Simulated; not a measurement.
A series of calculations on SnSb

### Relaxation

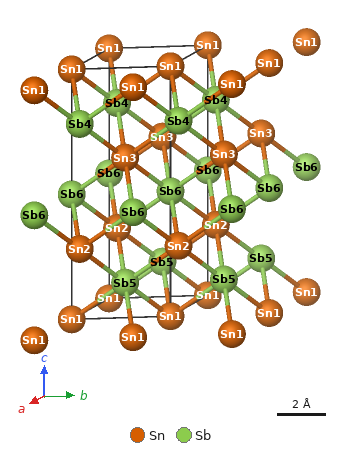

Crystalline SnSb (set up in R-3m), before the relaxation. Style: ball-and-stick. Shown: the cell of the calculation, repeated 2 × 2 × 1 with one cell outlined, slightly off an axis.

Case: biaxial strain in the a-b plane of -3.0 %; c and atoms relaxed.

These are results of DFT PBEsol, scalar-relativistic, plane waves, PAW, not measurements.

Input
```yaml
crystal:
  lattice:
    - [4.1732238786, 0.0, 0.0]
    - [-2.0866119393, 3.6141178945, 0.0]
    - [0.0, 0.0, 10.7371554894]
  atoms:
    - { symbol: Sn, position: [0.0, 0.0, 0.0] }
    - { symbol: Sn, position: [0.6666666667, 0.3333333333, 0.3333333333] }
    - { symbol: Sn, position: [0.3333333333, 0.6666666667, 0.6666666667] }
    - { symbol: Sb, position: [0.6666666667, 0.3333333333, 0.8333333333] }
    - { symbol: Sb, position: [0.3333333333, 0.6666666667, 0.1666666667] }
    - { symbol: Sb, position: [0.0, 0.0, 0.5] }
basis:
  ecutwfc: 420
kpoints:
  mp_grid: { grid: [9, 9, 4] }
hamiltonian:
  xc: pbesol
scf:
  occupations: { method: gaussian, width: 0.1 }
output:
  forces: true
  stress: true
  eigenvalues: true
relax:
  adjacent_minimum: "off"
  f_tol: 0.008
  max_steps: 40
  cell: { stress_tol: 0.015, fix: [a, b, gamma] }
```

Launched with:
```bash
dft run input.yaml --threads 1 --pin off --max-ram 1331MiB --backend cpu --events-out ev --progress --plain --runs-dir out
```

What does the optimiser find from here?

No atom moves by more than 0.005 Å relative to the cell. Cell: a = b unchanged at 4.173 Å, c 10.737 → 10.991 Å (+2.4 %). Volume +2.4 %. Among the contacts that change: Sn1–Sb4 3.001 → 3.027 Å. The space group stays R-3m (No. 166). Over 2 accepted moves (3 points after the start) the energy falls by 4.3 meV per atom. All forces vanish by symmetry, so only the cell relaxes. The pressure goes from 2.79 to 1.13 GPa. The SCF was repeated once at an unchanged geometry on a basis and grid sized afresh for the cell, which shifted the energy by 0.2 meV per atom at most. The run took of the order of 2.7 core-minutes on a shared host.

Step by step:

```
step  E − E(0), meV/atom  pressure, GPa  volume, Å³/atom                      note
   0                0.00           2.79           26.991                          
   1               -2.99           0.40           27.948                          
   2               -4.12           1.14           27.629                          
   3               -4.28           1.13           27.629  same geometry, new basis
```

The end point in the same view:

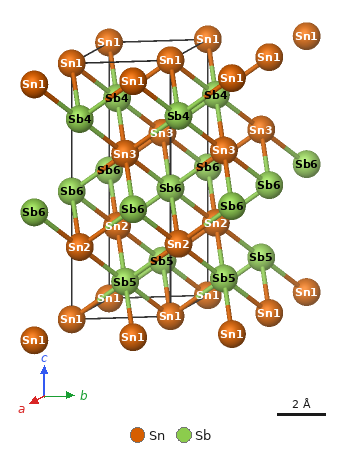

### Relaxation

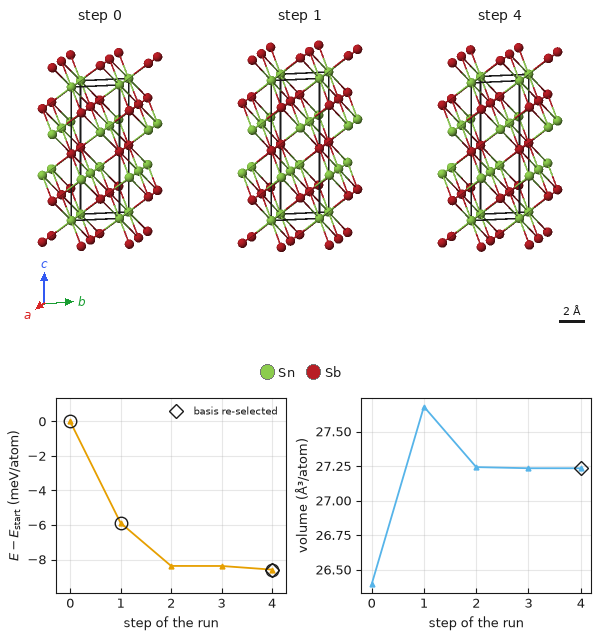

Frames of a relaxation of solid SnSb (set up in R-3m), marked on the history of the run. A ball-and-stick model of the cell of the calculation, seen slightly off an axis.

Case: biaxial strain in the a-b plane of -4.5 %; c and atoms relaxed.

These are results of DFT PBEsol, scalar-relativistic, plane waves, PAW, not measurements. Settings: plane-wave cutoff 420 eV; k-point mesh 9 × 9 × 4; occupations gaussian; smearing width 0.1 eV; no spin polarisation; cell relaxed at fixed a, b, gamma; force threshold 0.008 eV/Å; at most 40 steps.

Q: What happens along the run?

A: No atom moves by more than 0.005 Å relative to the cell. The drawn cell changes as follows: a = b unchanged at 4.109 Å, c 10.832 → 11.177 Å (+3.2 %); the volume changes by +3.2 %. Among the contacts that change: Sb–Sn 2.981 → 3.016 Å. The space group stays R-3m (No. 166). After 3 accepted moves (4 points after the start) the energy has fallen by 8.6 meV per atom. All forces vanish by symmetry, so only the cell relaxes. Pressure: 4.44 GPa at the start and 2.02 GPa at the end. The SCF was repeated once at an unchanged geometry on a basis and grid sized afresh for the cell, which shifted the energy by 0.2 meV per atom at most. Energy changes below include the shifts from bases selected anew. From step 0 to 1: volume +4.9 %, energy −5.9 meV per atom. From step 1 to 4: volume −1.6 %, energy −2.7 meV per atom.

### A change

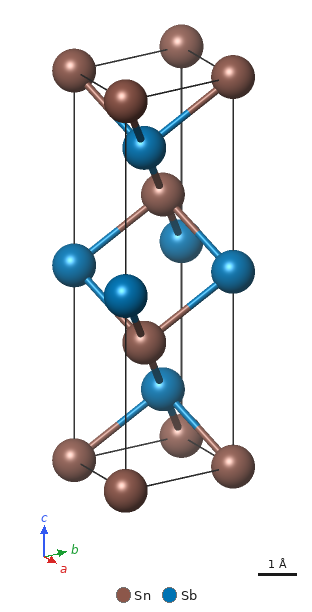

Reference structure: crystalline SnSb. The picture is a ball-and-stick view of the cell of the calculation, seen slightly off an axis.

These are results of an electronic-structure code, DFT PBEsol, scalar-relativistic, plane waves, PAW, not measurements. Settings: plane-wave cutoff 420 eV; k-point mesh 9 × 9 × 4; occupations gaussian; smearing width 0.1 eV; no spin polarisation.

Now this is done to it. Biaxial strain in the a–b plane, +3.0 %, is applied. The c axis and the atoms are relaxed.

Input file:
```yaml
crystal:
  lattice:
    - [4.4313614381, 0.0, 0.0]
    - [-2.215680719, 3.8376715787, 0.0]
    - [0.0, 0.0, 10.3574525448]
  atoms:
    - { symbol: Sn, position: [0.0, 0.0, 0.0] }
    - { symbol: Sn, position: [0.6666666667, 0.3333333333, 0.3333333333] }
    - { symbol: Sn, position: [0.3333333333, 0.6666666667, 0.6666666667] }
    - { symbol: Sb, position: [0.6666666667, 0.3333333333, 0.8333333333] }
    - { symbol: Sb, position: [0.3333333333, 0.6666666667, 0.1666666667] }
    - { symbol: Sb, position: [0.0, 0.0, 0.5] }
basis:
  ecutwfc: 420
kpoints:
  mp_grid: { grid: [9, 9, 4] }
hamiltonian:
  xc: pbesol
scf:
  occupations: { method: gaussian, width: 0.1 }
output:
  forces: true
  stress: true
  eigenvalues: true
relax:
  adjacent_minimum: "off"
  f_tol: 0.008
  max_steps: 40
  cell: { stress_tol: 0.015, fix: [a, b, gamma] }
```

Launched with:
```bash
dft run input.yaml --threads 1 --pin off --max-ram 1331MiB --backend cpu --events-out ev --progress --plain --runs-dir out
```

Q: What is the effect?

A: The energy rises by 8.0 meV per atom. Pressure: 0.0 GPa before, −0.8 GPa after. The principal stresses (compression positive) are 0.0 GPa along c and −1.1 GPa across it. The drawn cell changes as follows: a = b 4.302 → 4.431 Å (+3.0 %), c 10.547 → 10.071 Å (−4.5 %); the volume changes by +1.3 %. The atoms keep their places relative to the cell (all moves are under 0.005 Å). Near-neighbour distances before and after: Sb–Sn 3.043 → 3.060 Å. The space group (tolerance 0.01 Å) goes from Fm-3m (No. 225) to R-3m (No. 166).

Drawn alike, the variant:

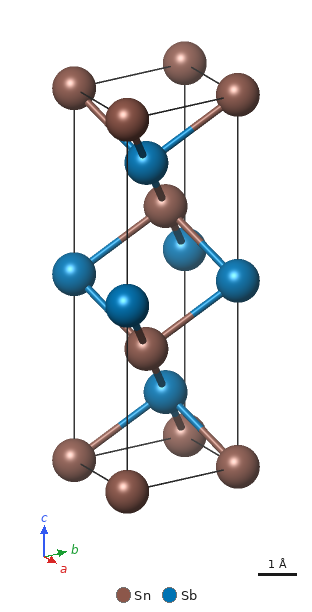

### Series

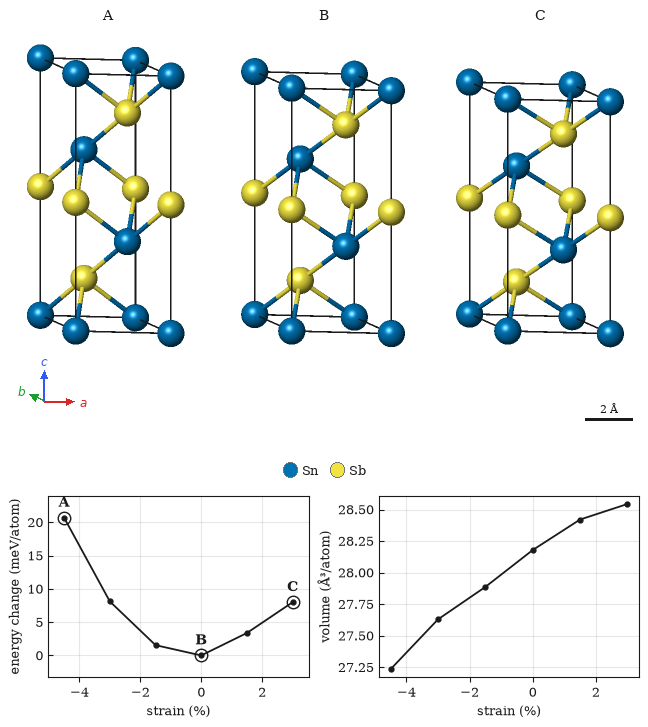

Members of a series of calculations on crystalline SnSb (set up in R-3m), marked on the first curve. A ball-and-stick model of the cell of the calculation, seen slightly off an axis.

Method: DFT PBEsol, scalar-relativistic, plane waves, PAW. Settings: plane-wave cutoff 420 eV; k-point mesh 9 × 9 × 4; occupations gaussian; smearing width 0.1 eV; no spin polarisation.

Q: Describe the series.

A: Biaxial strain in the a–b plane, c and atoms relaxed. A (strain −4.5 %): energy change 20.7 meV/atom, volume 27.23 Å³ per atom. B (strain 0.0 %): energy change 0.0 meV/atom, volume 28.18 Å³ per atom. C (strain 3.0 %): energy change 8.0 meV/atom, volume 28.54 Å³ per atom. The rest compares A with C. The volume changes by +4.8 %, with a = b 4.109 → 4.431 Å (+7.9 %), c 11.177 → 10.071 Å (−9.9 %). Among the bonded contacts that change: Sb–Sn 3.016 → 3.060 Å.
